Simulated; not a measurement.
Run report: Zn$_{4}$HO$_{4}$, single-point calculation

The run: single-point calculation of Zn$_{4}$HO$_{4}$ (defect cell, 9 atoms in the cell). Method and program: DFT PBE, scalar-relativistic, plane waves, PAW, PAW set soft_1, no spin polarisation.

The structure derives from a Materials Project entry. Figures and captions count atoms from 1; the log counts them from 0 in places.

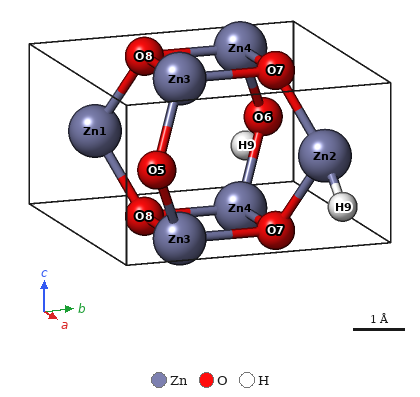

Figure 1. The input geometry (ball-and-stick view of the cell of the calculation, seen slightly off an axis; atoms are numbered from 1 in the order of the input).

## The input
```yaml
crystal:
  lattice:
    - [5.6098780345, 0.0, 0.0]
    - [0.0, 5.6098780345, 0.0]
    - [0.0, 0.0, 3.2790255992]
  atoms:
    - { symbol: Zn, position: [0.1816262562, 0.1816262562, 0.5] }
    - { symbol: Zn, position: [0.8183737438, 0.8183737438, 0.5] }
    - { symbol: Zn, position: [0.6816262562, 0.3183737438, 0.0] }
    - { symbol: Zn, position: [0.3183737438, 0.6816262562, 0.0] }
    - { symbol: O, position: [0.8184651117, 0.1815348883, 0.5] }
    - { symbol: O, position: [0.1815348883, 0.8184651117, 0.5] }
    - { symbol: O, position: [0.6815348883, 0.6815348883, 0.0] }
    - { symbol: O, position: [0.3184651117, 0.3184651117, 0.0] }
    - { symbol: H, position: [0.9999176225, 0.8183737438, 0.25] }
basis:
  ecutwfc: 420
kpoints:
  mp_grid: { grid: [4, 4, 8] }
hamiltonian:
  xc: pbe
  pseudopotentials: { kind: paw, paw: { folder: soft_1 } }
scf:
  occupations: { method: gaussian, width: 0.05 }
output:
  forces: true
  stress: true
  eigenvalues: true
  write_density: true
  write_potential: true
  elf: true
  volumetric_format: npy
```

Launched with:
```bash
dft run input.yaml --threads 4 --pin off --max-ram 8192MiB --backend cpu --events-out ev --progress --plain --runs-dir out
```

## Log
```
Engine: dft, aarch64-unknown-linux-gnu
Pseudopotentials: kind: paw
Pseudopotential: Zn, paw, valence charge 12, recommended cutoff 420 eV (normal), [file]
Pseudopotential: O, paw, valence charge 6, recommended cutoff 420 eV (normal), [file]
Pseudopotential: H, paw, valence charge 1, recommended cutoff 420 eV (normal), [file]
Functional definition: PBE
  parameter kappa = 0.804
  parameter beta = 0.06672455060314922
  exchange = pbe_x(kappa = kappa, mu = beta*pi^2/3)
  correlation = pbe_c(beta = beta)
Crystal: 9 atoms, lattice volume = 103.193 Å³
Basis set: ecut = 420 eV, 2031 PW (Γ), exchange–correlation on 80×80×48 points (8 copies of the dense FFT grid, shifted against one another)
Bands: 46, of which v1, the nominal top of the filled ones, is band 37 counted from 1 (36 counted from 0)
Symmetry: 1 space group operations
Space group: P1 (ITA 1), of the structure as read, at distance tolerance 4.7e-5 Å
k-points: 68 of 128 (time reversal used)
Non-local potential: Zn, projectors of the file, l = 0: 2, l = 1: 2, l = 2: 3, l = 3: 1
Non-local potential: O, projectors of the file, l = 0: 2, l = 1: 2, l = 2: 1
Non-local potential: H, projectors of the file, l = 0: 2, l = 1: 1
PAW form: soft (Blöchl's): semilocal exchange-correlation on the pseudo side does not see the compensation charge
PAW one-centre angular grid: Zn, 590 points (default); XC on 64 Gauss nodes
PAW one-centre angular grid: O, 110 points (default); XC on 64 Gauss nodes
PAW one-centre angular grid: H, 110 points (default); XC on 64 Gauss nodes
Initial density: superposition of atomic densities (chi_scale 0.1, normalization cell, long waves kept (reshape's long-wave potential 0.02 eV rms))
Initial wavefunctions: pseudopotential atomic-orbital guess
Functional: x = pbe(κ = 0.804, μ = 0.2195149727645171), c = pbe(β = 0.06672455060314922)
SCF iter   1: F=—  HF=-15561.352596 eV  |F-HF|=—  |Δ(HF+E_count)|=         —  Δρ=1.07e-1  dr2=6.60e0  ethr=3.10e-3  ⟨swp⟩=6.5  Hψ=14324  notcnv=0  defer=9
preconditioner: auto → LDOS  [metal: Δε(μ)=0.023 eV  Ē_g=13.997 eV  σ=0.050 eV  W_gap=0.25  n_scr=38 (ndim 8)  ℏωp=31.2 eV  f_vac=0.010  D(μ)=1.83/eV (n_scr^D=8)  β→1.0]
SCF iter   2: F=—  HF=-15564.692881 eV  |F-HF|=—  |Δ(HF+E_count)|=    3.34e0  Δρ=1.67e-1  dr2=1.52e1  ethr=3.10e-3  ⟨swp⟩=3.7  Hψ=8129  notcnv=0  defer=232  recentre
SCF iter   3: F=—  HF=-15559.575607 eV  |F-HF|=—  |Δ(HF+E_count)|=    5.12e0  Δρ=3.69e-2  dr2=7.85e-1  ethr=3.10e-3  ⟨swp⟩=3.1  Hψ=8454  notcnv=0  defer=232
SCF iter   4: F=—  HF=-15559.363697 eV  |F-HF|=—  |Δ(HF+E_count)|=   2.12e-1  Δρ=7.62e-3  dr2=4.65e-2  ethr=1.08e-3  ⟨swp⟩=2.1  Hψ=5865  notcnv=0  defer=216
SCF iter   5: F=—  HF=-15559.356228 eV  |F-HF|=—  |Δ(HF+E_count)|=   7.47e-3  Δρ=4.88e-3  dr2=1.41e-2  ethr=6.37e-5  ⟨swp⟩=2.4  Hψ=6060  notcnv=0  defer=216
SCF iter   6: F=—  HF=-15559.354613 eV  |F-HF|=—  |Δ(HF+E_count)|=   1.62e-3  Δρ=1.78e-3  dr2=1.89e-3  ethr=1.93e-5  ⟨swp⟩=2.0  Hψ=5820  notcnv=0  defer=224
SCF iter   7: F=—  HF=-15559.354205 eV  |F-HF|=—  |Δ(HF+E_count)|=   4.08e-4  Δρ=6.56e-4  dr2=2.61e-4  ethr=2.59e-6  ⟨swp⟩=2.0  Hψ=5133  notcnv=0  defer=224
SCF iter   8: F=—  HF=-15559.354263 eV  |F-HF|=—  |Δ(HF+E_count)|=   5.83e-5  Δρ=3.99e-4  dr2=1.05e-4  ethr=3.58e-7  ⟨swp⟩=2.1  Hψ=5297  notcnv=0  defer=224
SCF iter   9: F=—  HF=-15559.354260 eV  |F-HF|=—  |Δ(HF+E_count)|=   2.71e-6  Δρ=1.17e-4  dr2=8.54e-6  ethr=1.43e-7  ⟨swp⟩=2.0  Hψ=5114  notcnv=0  defer=224
SCF iter  10: F=—  HF=-15559.354131 eV  |F-HF|=—  |Δ(HF+E_count)|=   1.29e-4  Δρ=4.43e-5  dr2=1.27e-6  ethr=1.17e-8  ⟨swp⟩=3.5  Hψ=7608  notcnv=0  defer=224
SCF iter  11: F=—  HF=-15559.354131 eV  |F-HF|=—  |Δ(HF+E_count)|=   2.04e-7  Δρ=1.45e-5  dr2=1.16e-7  ethr=1.74e-9  ⟨swp⟩=2.1  Hψ=5169  notcnv=0  defer=224
SCF iter  12: F=-15559.354131 eV  HF=-15559.354131 eV  |F-HF|=6.39e-9  |Δ(HF+E_count)|=   9.76e-8  Δρ=5.55e-6  dr2=2.51e-8  ethr=1.37e-10  ⟨swp⟩=16.2  Hψ=24697  notcnv=0
SCF 1 converged in 12 iterations: F = -15559.354131 eV  dr2 = 2.51e-8
  greatest PAW one-centre occupation: 0.990 electrons in one spin orbital (limit 2), on the Zn atom at site 1 (counted from 0), in its partial waves of l = 2
```

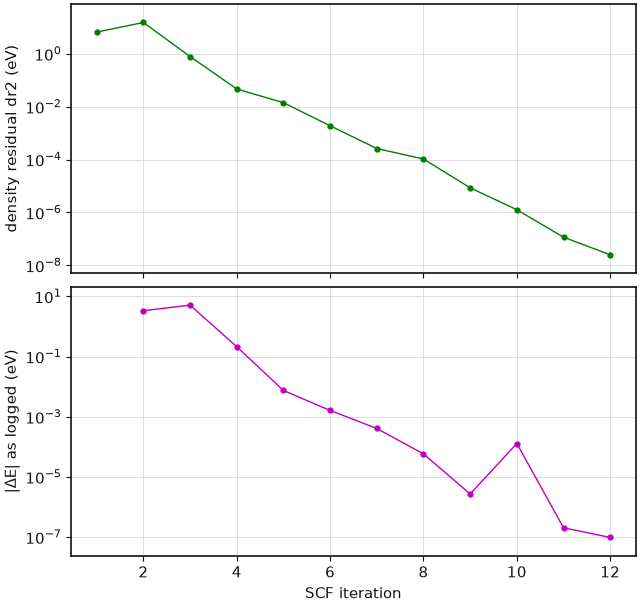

Figure 2. Convergence of the self-consistent field: density residual dr2 and size of the energy change against the SCF iteration. The residual comes down, with one marked jump up, by a factor of about 2.5, at step 2.

```
SCF converged after 12 iterations
Free energy (F): -15559.354131 eV
Harris-Foulkes:  -15559.354131 eV  (|F-HF|=6.39e-9)
Internal energy: -15559.353118 eV  (E = F + TS)
E sigma→0 (E₀):  -15559.353625 eV
Entropy (-TS):   -0.001012 eV (-0.112 meV/atom)
Fermi energy:    8.958023 eV
--- Per-component energies (eV) ---
  E_band       = 59.405382
  E_kinetic    = 1277.078413
  E_local      = -9315.447448  (includes V_loc(G=0)·N_el)
  E_nonlocal   = 3506.692553
  E_hartree    = 3517.214525
  E_xc         = -607.300444
  E_vxc        = -578.936100  (∫ρ·V_xc dr)
  E_paw        = -8248.935329  (= ΣΔE_a)
  E_vpaw       = -1864.412052  (= ΣTr[D̂ρ^β])
  E_aug_tail   = 0.001099  (compensation charges beyond the density's cutoff)
  E_ewald      = -5688.656488
  E_smearing   = -0.001012  (= −TS)
  E_closure    = -0.000000  (closes the sum)
  Σ components = -15559.354131   (vs F -15559.354131, Δ=0.00e0)
--- Forces (eV/Å), atoms counted from 1 ---
  atom   1  Zn     0.02673063     0.68033004     0.07767889
  atom   2  Zn    -5.69476038    -0.04449481     4.23216036
  atom   3  Zn     0.02623707    -0.13192637    -0.00709698
  atom   4  Zn     0.74922769    -0.73264640    -0.13272624
  atom   5  O      0.00514074     0.09700234     0.10431335
  atom   6  O      1.02994271     0.20937447     0.11260056
  atom   7  O     -0.59622400    -0.03980175    -0.56933310
  atom   8  O     -0.03065802     0.03906790     0.02846914
  atom   9  H      4.48438696    -0.07690851    -3.84609558
  max |Σ_I F_I| component: 2.96e-5 eV/Å
--- Stress (GPa, compression-positive) ---
       15.990363      -0.119590      -5.363219
       -0.119590       5.105364       1.393091
       -5.363217       1.393091      10.731075
  P = ⅓ Tr σ = 10.6089 GPa (106.089 kbar)
--- Band table (eV; the first three rows and the last of 68) ---
  k-point 0: bands = ["-12.5988", "-11.0953", "-10.6867", "-10.4970", "-2.0708", "-0.1322", "0.0060", "0.1878", "0.4462", "0.6711", "0.7213", "0.8247", "0.9352", "1.1051", "1.3463", "1.4037", "1.4485", "1.6015", "1.6971", "1.7284", "1.8668", "2.0223", "2.0793", "2.1632", "2.2082", "2.6217", "2.7259", "3.0018", "3.6099", "4.8259", "5.1445", "5.4541", "5.6413", "6.0573", "6.2384", "6.3665", "6.4502", "10.1821", "11.2783", "12.4935", "13.3924", "13.8765", "14.7666", "15.3562", "16.3352", "17.0770"]
  k-point 1: bands = ["-12.5563", "-11.0574", "-10.6550", "-10.4815", "-2.0727", "-0.0868", "0.0677", "0.2012", "0.4485", "0.6839", "0.7343", "0.8421", "0.9781", "1.0939", "1.3618", "1.4160", "1.4551", "1.5857", "1.6891", "1.7370", "1.9116", "2.0056", "2.0882", "2.1097", "2.2603", "2.6332", "2.8606", "2.9885", "3.3266", "4.6394", "4.8021", "5.1238", "5.5521", "5.6468", "5.9677", "6.1528", "7.3085", "10.5022", "11.6906", "12.7912", "13.4660", "14.0120", "14.5860", "15.3751", "16.3184", "16.8635"]
  k-point 2: bands = ["-12.4512", "-10.9618", "-10.5765", "-10.4467", "-2.1048", "-0.0148", "0.1746", "0.3251", "0.4896", "0.6688", "0.8072", "0.9260", "1.0550", "1.1380", "1.3671", "1.4462", "1.4971", "1.5805", "1.7335", "1.7576", "1.9305", "1.9802", "2.0114", "2.0902", "2.2721", "2.5695", "2.7510", "3.0033", "3.3011", "4.0748", "4.2623", "4.5168", "4.9433", "5.3136", "5.6982", "5.8862", "8.3730", "11.0394", "12.6210", "13.2124", "13.5806", "14.0795", "14.4482", "15.3593", "16.1373", "16.6293"]
  k-point 67: bands = ["-12.2854", "-10.7872", "-10.4507", "-10.4234", "-2.3362", "-0.0603", "0.1236", "0.3375", "0.5116", "0.5517", "0.7112", "0.9285", "1.0694", "1.1442", "1.1613", "1.2899", "1.4242", "1.6672", "1.7335", "1.8574", "1.8739", "2.0451", "2.1243", "2.2034", "2.3262", "2.4208", "2.7643", "2.8153", "3.6617", "4.1457", "4.3418", "4.8273", "4.9909", "5.0224", "5.2089", "5.2560", "9.1688", "11.6853", "11.8582", "12.0653", "13.4946", "13.7756", "14.3985", "14.6663", "15.5933", "16.4376"]
```

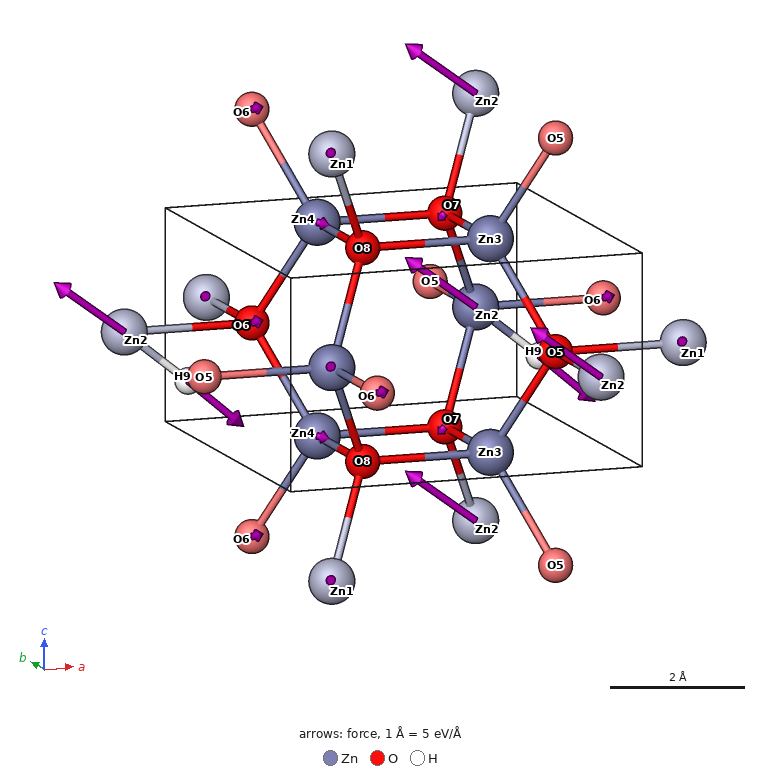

Figure 3. Forces on the atoms as pink arrows (ball-and-stick view of the cell of the calculation, seen slightly off an axis; neighbours outside the cell are drawn fainter; atoms are numbered from 1 in the order of the input); the smallest are left out. The largest act on Zn2 (7.10 eV/Å); H9 (5.91 eV/Å). The geometry is not a stationary point of this energy.

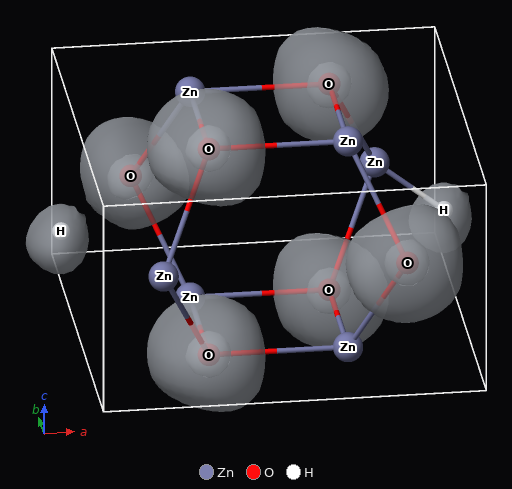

Figure 4. Isosurface of the electron localisation function at 0.65 (grey), seen at an oblique angle. Only the valence region is drawn (cores and ρ < 0.01 e/Å³ removed). Sticks mark near contacts. The outline is the calculation cell. Along the contacts the grid gives the following. Zn–H (1.31 Å): the ELF climbs to about 0.95 towards the hydrogen, as it does in any bond to H. Zn–O (1.97 Å): the ELF is about 0.25 at the midpoint; no shared pair; the contact is polar. In a PAW calculation such maps are meaningful between the atoms, not at the nuclei.

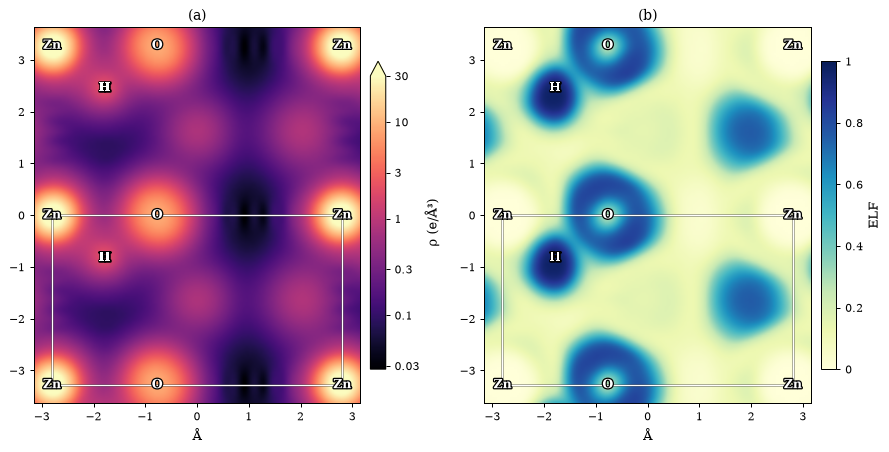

Figure 5. (a) valence charge density (pseudo); (b) electron localisation function on the (010) plane of the calculation cell. The section cuts through Zn, O and H sites. Zn–H (1.31 Å): ρ at the midpoint is about 1.6 e/Å³, with its minimum of 1.1 e/Å³ about 0.8 Å from Zn; the ELF climbs to about 0.95 towards the hydrogen. Zn–O (2.04 Å): the density is about 0.58 e/Å³ at the midpoint; the ELF is about 0.20 at the midpoint; no shared pair; the contact is polar. Away from the nuclei the density in this plane falls to 0.03 e/Å³ at its lowest.

## Summary

- outcome: converged
- electrons treated: 73
- free energy: −15559.3541 eV
- Fermi energy: 8.958 eV
- gap on the k-point mesh: none (metallic)
- pressure: 10.61 GPa
- largest force (length of the vector): 7.095 eV/Å
- hardware: 4 threads of Arm Neoverse N1, 98 GiB of memory available, shared host
- wall time: 30 s (CPU time 2 min)
- peak memory: 0.53 GiB

## Notes

The cell holds an odd number of electrons but the run has no spin polarisation.
